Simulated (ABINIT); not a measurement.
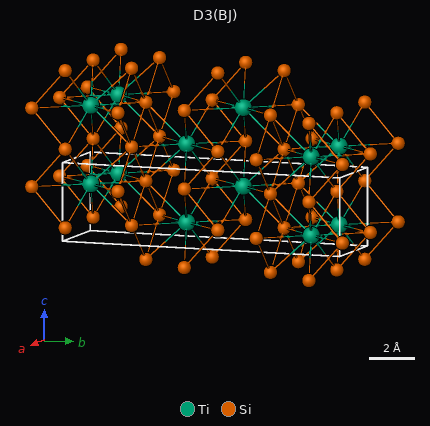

Solid TiSi₂ (set up in Cmcm), relaxed (cell and atoms) with several dispersion corrections. The picture shows the result with D3(BJ). Style: ball-and-stick. Shown: the conventional cell (2 times the calculation's cell), repeated 1 × 1 × 2 with one cell outlined, slightly off an axis. Lengths and directions refer to the drawn axes.

Computed with ABINIT 10.8.3: PBE, JTH PAW PBE v2.0. Set-up: plane-wave cutoff 408.2 eV; k-point mesh 5 × 5 × 5; occupations fermi-dirac; smearing width 0.05 eV; no spin polarisation.

| dispersion correction | volume (Å³/atom) | a (Å) | b (Å) | c (Å) |
| --- | --- | --- | --- | --- |
| D3(BJ) | 13.697 | 3.503 | 13.236 | 3.545 |
| D2 | 14.052 | 3.522 | 13.473 | 3.553 |
| D3 | 13.833 | 3.516 | 13.289 | 3.552 |
| none | ? | ? | ? | ? |

### Estimate the missing row from the others, and compare with the calculation.

With none the volume is the largest of the series, above D2 (14.052). The calculation gives 14.375 Å³/atom (a = 3.557 Å, b = 13.542 Å, c = 3.581 Å). In order of volume: D3(BJ) < D3 < D2 < none; the spread is 4.9 %.

Whether another phase lies lower wasn't checked.

Wall times with 6 atoms in the input: PBE cell relaxation, 11 min; PBE+D2 cell relaxation, 13 min; PBE+D3 cell relaxation, 15 min; PBE+D3(BJ) cell relaxation, 15 min. They ran on one thread of Intel Xeon Platinum 8375C (Ice Lake). Launch command: `abinit run.abi > log 2>&1`. This isn't a like-for-like benchmark. The hosts were shared with other jobs, which can slow a run.
